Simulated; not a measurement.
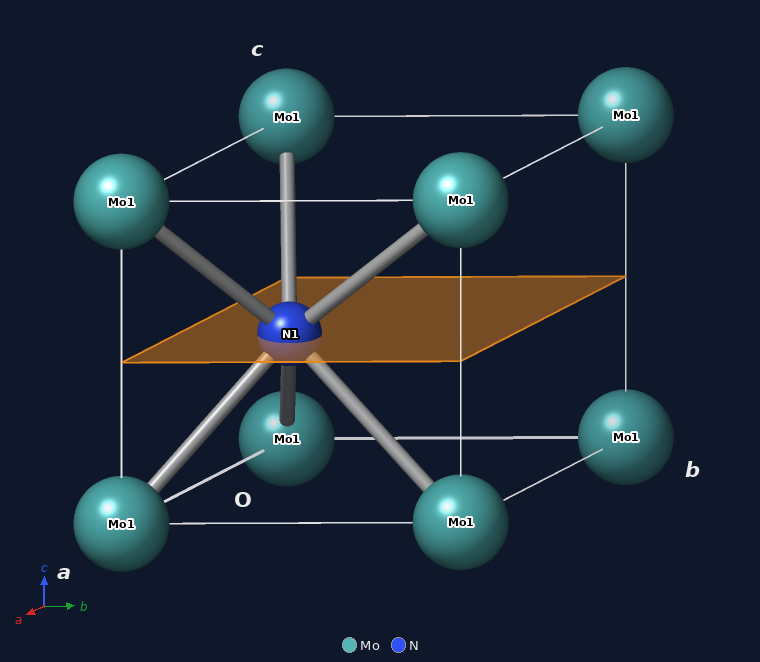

For MoN, the geometry relaxed with DFT PBE, scalar-relativistic, plane waves, PAW: the shaded plane is a symmetry element of the crystal. Geometry calculated from the standardised cell; symmetry tolerance 0.002 Å.

a = 2.873 Å, b = 2.873 Å, c = 2.848 Å, α = 90.00°, β = 90.00°, γ = 120.00°.

```csv
atom,x,y,z
Mo1,0.0000,0.0000,0.0000
N1,0.6667,0.3333,0.5000
```

**Is it a mirror or a glide plane, and what is the operation?**

It is a mirror plane, parallel to (0 0 1), through (1/2, 1/2, 1/2): x, y, z → x, y, −z+1.

**Onto which atom does it carry each atom (up to whole multiples of a, b and c)?**

Mo1 → Mo1, N1 → N1.

Cost: the PBE cell relaxation behind this (2 atoms in its input) took 50 s on one thread of Arm Neoverse V1, with a peak memory of 0.42 GiB. The host was shared with other jobs. The program was a development build.
